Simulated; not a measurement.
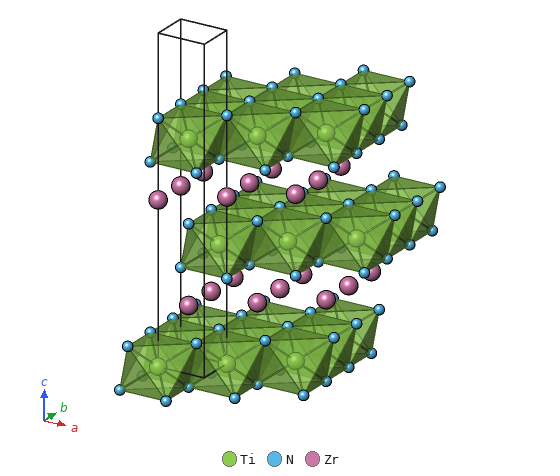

Polyhedra are drawn about Ti (bonds: N–Ti below 2.4 Å); other atoms are plain spheres.

ZrTiN2 (space group R-3m, No. 166): the input geometry of an electronic-structure calculation (not necessarily at equilibrium).

Sharing among the drawn polyhedra:

```
site       polyhedron  corner-sharing neighbours  edge-sharing  face-sharing  bond (Å)
  Ti  TiN6 octahedron                          0             6             0      2.17
```

They form layers of edge-sharing octahedra parallel to (001). Their corner atoms also have Zr as close neighbours (those links are not drawn).

Cost: the PBE single point behind this (4 atoms in its input) was stopped at its time limit after 23 s of wall time on one thread (processor not recorded). The program was a development build.
